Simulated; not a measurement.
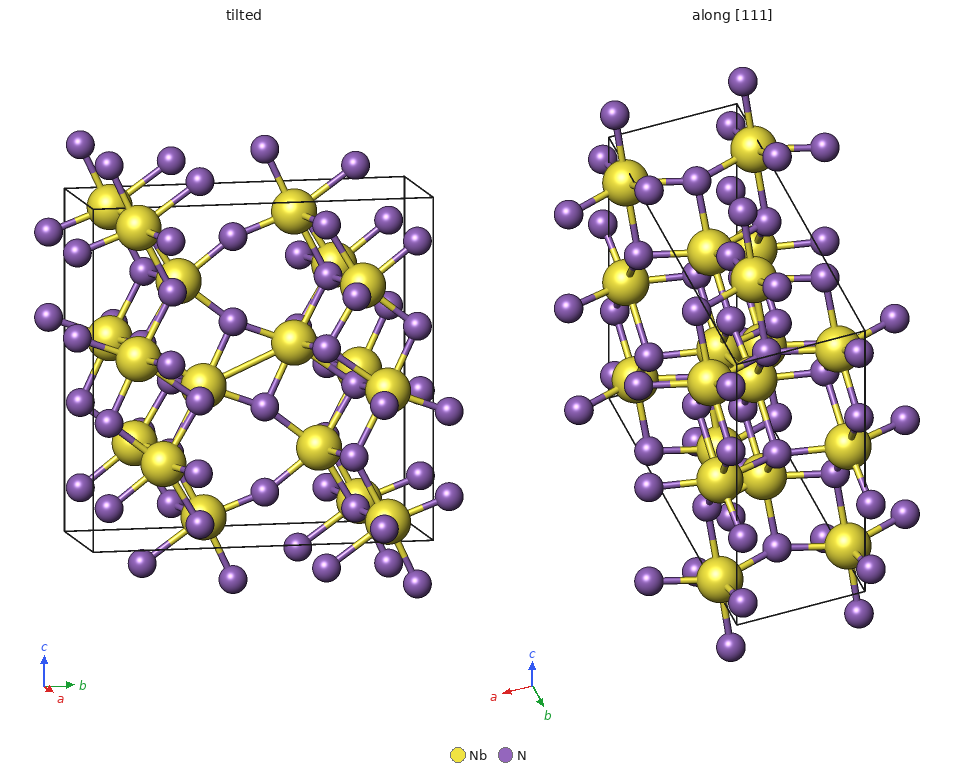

The crystal in a ball-and-stick representation, seen slightly off an axis and along [111]. The conventional unit cell is outlined; an atom on or near a face, edge or corner is repeated at each equivalent position. Some neighbours outside the box are added.

Write a short crystallographic description.

- Formula: Nb₃N₅.
- The structure has Cmcm (No. 63) symmetry and a base-centred orthorhombic lattice.
- Cell content 12 Nb, 20 N; Z = 4.
- With all contacts inside bonding distance counted, the coordination numbers are Nb 6 to 7 (mean 6.7) and N 3 to 4 (mean 3.6). Some metal-metal contacts may not be counted.

It goes back to a structure listed in the Materials Project. It was relaxed at fixed volume with DFT PBEsol, scalar-relativistic, plane waves, PAW.

At this level of theory the run's own cell isn't at rest (compressed, at 39 GPa), so its distances can differ from those at equilibrium, the more so the softer the solid.

Timing: the PBEsol fixed-volume relaxation behind this (16 atoms in its input) took 49 s (wall time) on 4 threads of AMD EPYC 9R45 (Zen 5), with a peak memory of 1.2 GiB. The host was shared, and the program was a development build.
